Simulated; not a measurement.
# Single-point calculation, with input and output: Ta₂N

- system: Ta₂N (3 atoms in the cell)
- method: DFT r2SCAN, scalar-relativistic, plane waves, PAW, no spin polarisation

The structure derives from a Materials Project entry. It belongs to a series of runs on one base structure; here: structure listed in a database for this formula (P-3m1, No. 164). Figures and captions count atoms from 1; the log counts them from 0 in places.

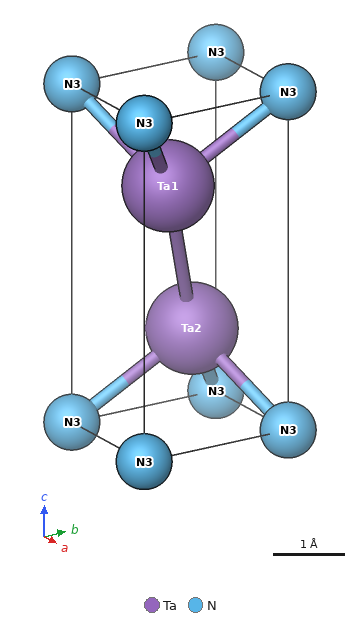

Figure 1. The structure as given in the input (ball-and-stick view of the cell of the calculation, seen slightly off an axis; atoms are numbered from 1 in the order of the input). Near neighbours in the crystal (not all of them lie inside the picture): Ta has 3 N at 2.18 Å and 12 Ta at 2.99 to 3.11 Å; N has 6 Ta at 2.18 Å.

### Input
```yaml
crystal:
  lattice:
    - [3.112861506, 0.0, 0.0]
    - [-1.556430753, 2.6958171426, 0.0]
    - [0.0, 0.0, 4.869841]
  atoms:
    - { symbol: Ta, position: [0.66666667, 0.33333333, 0.745289] }
    - { symbol: Ta, position: [0.33333333, 0.66666667, 0.254711] }
    - { symbol: "N", position: [0.0, 0.0, 0.0] }
basis:
  ecutwfc: 500
kpoints:
  mp_grid: { grid: [6, 6, 4] }
hamiltonian:
  xc: r2scan
scf:
  occupations: { method: gaussian, width: 0.1 }
  lower_state_search: "off"
output:
  forces: true
  stress: true
  eigenvalues: true
```

Hardware: 1 thread of Intel Xeon (Granite Rapids), 192 GiB of memory available, shared host.

Launched with:
```bash
dft run input.yaml --threads 1 --pin off --max-ram 2560MiB --backend cpu --events-out ev --progress --plain --runs-dir out
```

### What the program printed
```
Engine: dft, x86_64-unknown-linux-gnu
Pseudopotentials: kind: paw
Pseudopotential: Ta, paw, valence charge 13, recommended cutoff 500 eV (meta_gga), Ta.paw
Pseudopotential: N, paw, valence charge 5, recommended cutoff 500 eV (meta_gga), N.paw
Functional definition: r2SCAN
  parameter k0 = 0.174
  parameter k1 = 0.065
  parameter a1 = 4.9479
  exchange = r2scan_x(k0 = k0, k1 = k1, a1 = a1)
  correlation = r2scan_c
Crystal: 3 atoms, lattice volume = 40.866 Å³
Basis set: ecut = 500 eV, 1085 PW (Γ), exchange–correlation on 96×96×144 points (64 copies of the dense FFT grid, shifted against one another)
Bands: 20, of which v1, the nominal top of the filled ones, is band 16 counted from 1 (15 counted from 0)
Symmetry: 12 space group operations
Space group: P-3m1 (ITA 164), of the structure as read, at distance tolerance 3.4e-5 Å
k-points: 24 of 144
Non-local potential: Ta, projectors of the file, l = 0: 3, l = 1: 2, l = 2: 2, l = 3: 1
Non-local potential: N, projectors of the file, l = 0: 2, l = 1: 2, l = 2: 1
PAW form: soft (Blöchl's): semilocal exchange-correlation on the pseudo side does not see the compensation charge
PAW frozen core: Ta, regenerated for the run's functional (the file was generated under x = pbe(κ = 0.804, μ = 0.2195149727645171), c = pbe(β = 0.06672455060314922))
PAW frozen core: N, regenerated for the run's functional (the file was generated under x = pbe(κ = 0.804, μ = 0.2195149727645171), c = pbe(β = 0.06672455060314922))
PAW one-centre angular grid: Ta, 590 points (default); XC on 160 Gauss nodes
PAW one-centre angular grid: N, 302 points (default); XC on 160 Gauss nodes
Initial density: superposition of atomic densities (neutral atoms: chi_scale 0, normalization atom), corrected by the library's trained network
Initial wavefunctions: pseudopotential atomic-orbital guess
Functional: x = r2scan, c = r2scan; τ floored in thin density (d = 2e-4 eV/Å³)
SCF iter   1: F=-20276.155522 eV  HF=-20276.089130 eV  |F-HF|=6.64e-2  |Δ(HF+E_count)|=         —  Δρ=8.08e-3  dr2=1.54e-2  dr2_τ=1.41e-1  ethr=1.77e-3  ⟨swp⟩=5.7  Hψ=2362  notcnv=0
preconditioner: auto → none  [insulator: Δε(μ)=0.211 eV  Ē_g=8.859 eV  σ=0.100 eV  W_gap=0.65  n_scr=10 (ndim 8)  ℏωp=22.5 eV  f_vac=0.000  D(μ)=1.32/eV (n_scr^D=8)  ε∞_Penn≈7.4]
SCF iter   2: F=-20276.160638 eV  HF=-20276.159882 eV  |F-HF|=7.56e-4  |Δ(HF+E_count)|=   7.08e-2  Δρ=4.61e-3  dr2=4.25e-3  dr2_τ=4.20e-4  ethr=4.97e-5  ⟨swp⟩=2.3  Hψ=1098  notcnv=0  defer=8
SCF iter   3: F=-20276.159546 eV  HF=-20276.162016 eV  |F-HF|=2.47e-3  |Δ(HF+E_count)|=   2.13e-3  Δρ=1.46e-3  dr2=2.87e-3  dr2_τ=1.14e-4  ethr=1.37e-5  ⟨swp⟩=2.0  Hψ=888  notcnv=0  defer=8
SCF iter   4: F=-20276.160998 eV  HF=-20276.161413 eV  |F-HF|=4.15e-4  |Δ(HF+E_count)|=   6.03e-4  Δρ=1.04e-3  dr2=5.07e-4  dr2_τ=4.44e-5  ethr=9.25e-6  ⟨swp⟩=2.0  Hψ=798  notcnv=0  defer=8
SCF iter   5: F=-20276.161304 eV  HF=-20276.161322 eV  |F-HF|=1.80e-5  |Δ(HF+E_count)|=   9.04e-5  Δρ=3.40e-4  dr2=4.05e-5  dr2_τ=1.33e-5  ethr=1.64e-6  ⟨swp⟩=2.0  Hψ=726  notcnv=0  defer=8
SCF iter   6: F=-20276.161320 eV  HF=-20276.161322 eV  |F-HF|=2.11e-6  |Δ(HF+E_count)|=   6.00e-7  Δρ=1.44e-4  dr2=6.85e-6  dr2_τ=2.71e-7  ethr=1.31e-7  ⟨swp⟩=2.0  Hψ=566  notcnv=0  defer=8
SCF iter   7: F=-20276.161323 eV  HF=-20276.161323 eV  |F-HF|=5.84e-8  |Δ(HF+E_count)|=   1.42e-6  Δρ=2.18e-5  dr2=1.06e-7  dr2_τ=5.90e-9  ethr=2.21e-8  ⟨swp⟩=2.0  Hψ=643  notcnv=0  defer=8
SCF iter   8: F=-20276.161323 eV  HF=-20276.161323 eV  |F-HF|=1.54e-9  |Δ(HF+E_count)|=   1.14e-7  Δρ=2.43e-6  dr2=1.15e-9  dr2_τ=1.94e-10  ethr=3.23e-10  ⟨swp⟩=7.2  Hψ=2045  notcnv=0
SCF 1 converged in 8 iterations: F = -20276.161323 eV  dr2 = 1.15e-9
  greatest PAW one-centre occupation: 0.998 electrons in one spin orbital (limit 2), on the Ta atom at site 1 (counted from 0), in its partial waves of l = 0
```

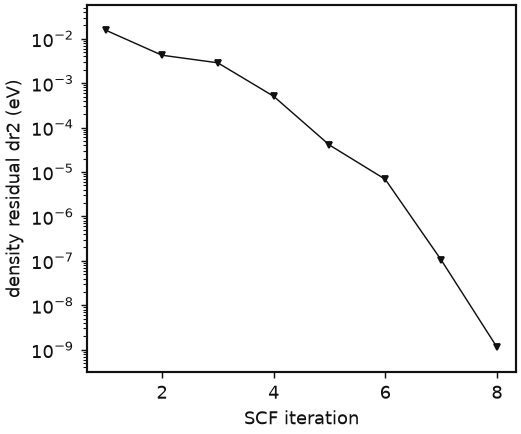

Figure 2. Convergence of the self-consistent field: density residual dr2 against the SCF iteration. The residual falls at every step.

```
SCF converged after 8 iterations
Free energy (F): -20276.161323 eV
Harris-Foulkes:  -20276.161323 eV  (|F-HF|=1.54e-9)
Internal energy: -20276.154721 eV  (E = F + TS)
E sigma→0 (E₀):  -20276.158022 eV
Entropy (-TS):   -0.006603 eV (-2.201 meV/atom)
Fermi energy:    19.690813 eV
--- Per-component energies (eV) ---
  E_band       = -209.688545
  E_kinetic    = 866.209965
  E_local      = -1250.269826  (includes V_loc(G=0)·N_el)
  E_nonlocal   = 73.226450
  E_hartree    = 432.085595
  E_xc         = -469.429997
  E_vxc        = -529.468444  (∫ρ·V_xc dr)
  E_paw        = -16974.740467  (= ΣΔE_a)
  E_vpaw       = -260.536145  (= ΣTr[D̂ρ^β])
  E_aug_tail   = 0.000168  (compensation charges beyond the density's cutoff)
  E_vtau       = 26.977780  (kinetic-family band-sum trace: ∫τ·v_τ [+ j·A + Jᵃ·Aᵃ] dr)
  E_ewald      = -2951.694484
  E_core_change = -1.542125  (= ΣΔE_core)
  E_smearing   = -0.006603  (= −TS)
  E_closure    = -0.000000  (closes the sum)
  Σ components = -20276.161323   (vs F -20276.161323, Δ=0.00e0)
--- Forces (eV/Å), atoms counted from 1 ---
  atom   1  Ta     0.00000000    -0.00000000     0.19294601
  atom   2  Ta     0.00000000     0.00000000    -0.19294601
  atom   3  N      0.00000000     0.00000000     0.00000000
  max |Σ_I F_I| component: 0.00e0 eV/Å
--- Stress (GPa, compression-positive) ---
       -5.972891       0.000000       0.000000
        0.000000      -5.972891      -0.000000
        0.000000      -0.000000      -3.685381
  P = ⅓ Tr σ = -5.2104 GPa (-52.104 kbar)
--- Band table (eV; the first three rows and the last of 24) ---
  k-point 0: bands = ["-50.9925", "-50.9093", "-17.3929", "-16.6386", "-16.6386", "-16.5117", "-16.5117", "-16.3958", "1.0606", "10.8276", "13.2114", "13.2114", "14.2204", "18.9795", "19.4097", "19.4097", "19.7930", "19.9544", "19.9544", "20.8149"]
  k-point 1: bands = ["-50.9805", "-50.9213", "-17.2564", "-16.6210", "-16.6210", "-16.5514", "-16.5294", "-16.5294", "1.1682", "10.4574", "13.1189", "13.1189", "15.0287", "18.0057", "18.8712", "18.8712", "20.5914", "20.5914", "20.7704", "21.7219"]
  k-point 2: bands = ["-50.9548", "-50.9471", "-16.9398", "-16.8869", "-16.5881", "-16.5881", "-16.5624", "-16.5624", "1.2787", "10.1448", "13.0331", "13.0331", "16.5973", "16.6444", "18.5054", "18.5054", "21.4121", "21.6825", "22.0102", "22.0102"]
  k-point 23: bands = ["-50.9077", "-50.9077", "-17.1766", "-17.1766", "-17.0490", "-16.9970", "-16.5633", "-16.5633", "1.9591", "11.5844", "11.5844", "12.8687", "16.9442", "17.4426", "17.4426", "20.3378", "20.3985", "20.3985", "23.7134", "23.7134"]
```

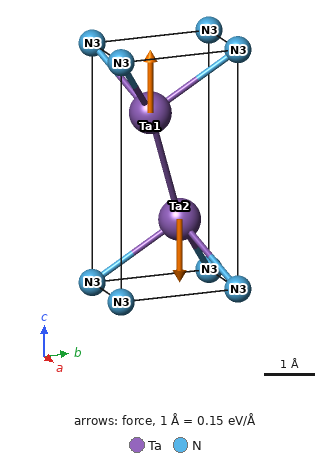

Figure 3. Forces on the atoms as orange arrows (ball-and-stick view of the cell of the calculation, seen slightly off an axis; atoms are numbered from 1 in the order of the input). The largest act on Ta1, Ta2 (0.19 eV/Å). The geometry is not a stationary point of this energy.

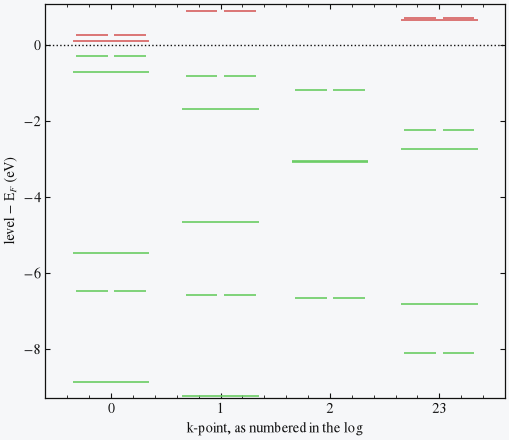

Figure 4. Kohn–Sham levels near the Fermi level (dotted) at the few k-points that the log prints; levels within 0.02 eV of each other stand side by side. The system is metallic on the full mesh.

### Summary

```csv
quantity,value
outcome,converged
space group (tolerance 0.01 Å),P-3m1 (164)
electrons treated,31
free energy,−20276.1613 eV
Fermi energy,19.691 eV
gap on the k-point mesh,none (metallic)
pressure,−5.21 GPa
largest force (length of the vector),0.193 eV/Å
wall time,1.9 s
peak memory,0.42 GiB
```

### Remarks

Spin–orbit coupling is left out, which matters for Ta. The cell holds an odd number of electrons but the run has no spin polarisation. The cell is under a tension of 5.2 GPa at this level, so it is not at its volume of zero pressure.
